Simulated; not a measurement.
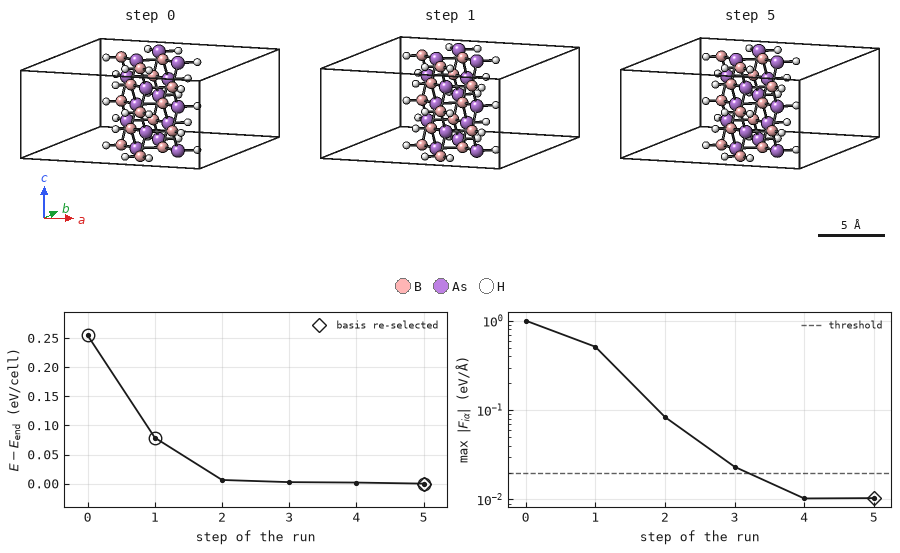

Frames of a relaxation of a wire of composition B3As3H5, marked on the history of the run. A ball-and-stick model of the 2 repeat of the cell, with the vacuum cut short, seen slightly off an axis.

Case: wire along [1 1 0], 12 atoms a period, capped with H.

Method: DFT PBEsol, scalar-relativistic, plane waves, PAW.

The input:
```yaml
crystal:
  lattice:
    - [16.5, 0.0, 0.0]
    - [0.0, 19.2, 0.0]
    - [0.0, 0.0, 3.3713973116]
  atoms:
    - { symbol: B, position: [0.5510817774, 0.5260792542, 0.0] }
    - { symbol: B, position: [0.5510817774, 0.2777523895, 0.0] }
    - { symbol: As, position: [0.5510817774, 0.5881609704, 0.5] }
    - { symbol: As, position: [0.5510817774, 0.3398341057, 0.5] }
    - { symbol: B, position: [0.4489182226, 0.6502426866, 0.5] }
    - { symbol: B, position: [0.4489182226, 0.4019158219, 0.5] }
    - { symbol: As, position: [0.6532453323, 0.463997538, 0.0] }
    - { symbol: B, position: [0.6532453323, 0.4019158219, 0.5] }
    - { symbol: As, position: [0.4489182226, 0.7123244027, 0.0] }
    - { symbol: As, position: [0.4489182226, 0.463997538, 0.0] }
    - { symbol: B, position: [0.3467546677, 0.5260792542, 0.0] }
    - { symbol: As, position: [0.3467546677, 0.5881609704, 0.5] }
    - { symbol: H, position: [0.6099685006, 0.241968701, 0.0] }
    - { symbol: H, position: [0.4921950543, 0.241968701, 0.0] }
    - { symbol: H, position: [0.6262984322, 0.6338678667, 0.5] }
    - { symbol: H, position: [0.3900314994, 0.3661321333, 0.5] }
    - { symbol: H, position: [0.7284619871, 0.5097044343, 0.0] }
    - { symbol: H, position: [0.7121320555, 0.3661321333, 0.5] }
    - { symbol: H, position: [0.5241348773, 0.758031299, 0.0] }
    - { symbol: H, position: [0.3737015678, 0.758031299, 0.0] }
    - { symbol: H, position: [0.2878679445, 0.4902955657, 0.0] }
    - { symbol: H, position: [0.2715380129, 0.6338678667, 0.5] }
basis:
  ecutwfc: 420
kpoints:
  mp_grid: { grid: [1, 1, 10] }
hamiltonian:
  xc: pbesol
scf:
  occupations: { method: gaussian, width: 0.05 }
output:
  forces: true
  stress: true
  eigenvalues: true
  populations: true
  write_density: true
  write_potential: true
  elf: true
  volumetric_format: npy
relax:
  adjacent_minimum: "off"
  f_tol: 0.02
  max_steps: 45
  cell: { fix: [a, b, alpha, beta, gamma], stress_tol: 0.03 }
```

Run as
```bash
dft run input.yaml --threads 4 --pin off --max-ram 11264MiB --backend cpu --events-out ev --progress --plain --runs-dir out
```

### What happens along the run?

The largest move relative to the structure's centre is that of H22, 0.15 Å. By element the largest moves are H 0.15 Å, As 0.09 Å, B 0.04 Å. Along the periodic axis the drawn cell goes c 6.743 → 6.797 Å (+0.8 %). Near-neighbour distances that change, for instance: As7–B8 2.065 → 2.044 Å, B11–H21 1.190 → 1.209 Å, As12–H22 1.520 → 1.536 Å, B1–As3 2.065 → 2.049 Å. Among the angles between lasting bonds that change: H19–As9–H20 109.5° → 99.7°, B5–As12–H22 109.5° → 102.6°, H13–B2–H14 109.5° → 115.6°. After 4 accepted moves (5 points after the start) the energy has fallen by 0.255 eV per cell of the calculation. The largest force component goes from 1 to 0.01 eV/Å. The SCF was repeated once at an unchanged geometry on a basis and grid sized afresh for the cell, which shifted the energy by 1.8 meV per cell of the calculation at most. Energy changes below include the shifts from bases selected anew. From step 0 to 1: H22 moves most (0.17 Å), energy −0.176 eV per cell of the calculation. From step 1 to 5: H15 moves most (0.07 Å), energy −78.8 meV per cell of the calculation.

| step | E − E(0), meV/atom | largest force component, eV/Å | note |
| --- | --- | --- | --- |
| 0 | 0.00 | 1.0042 |  |
| 1 | -7.99 | 0.5124 |  |
| 2 | -11.29 | 0.0837 |  |
| 3 | -11.46 | 0.0232 |  |
| 4 | -11.49 | 0.0103 |  |
| 5 | -11.57 | 0.0104 | same geometry, new basis |

Cost: a run of the PBEsol cell relaxation behind this (22 atoms in its input) needed 4.3 min of wall time on 4 threads of AMD EPYC 7571, with a peak memory of 2.2 GiB. The host was shared, and the program was a development build.
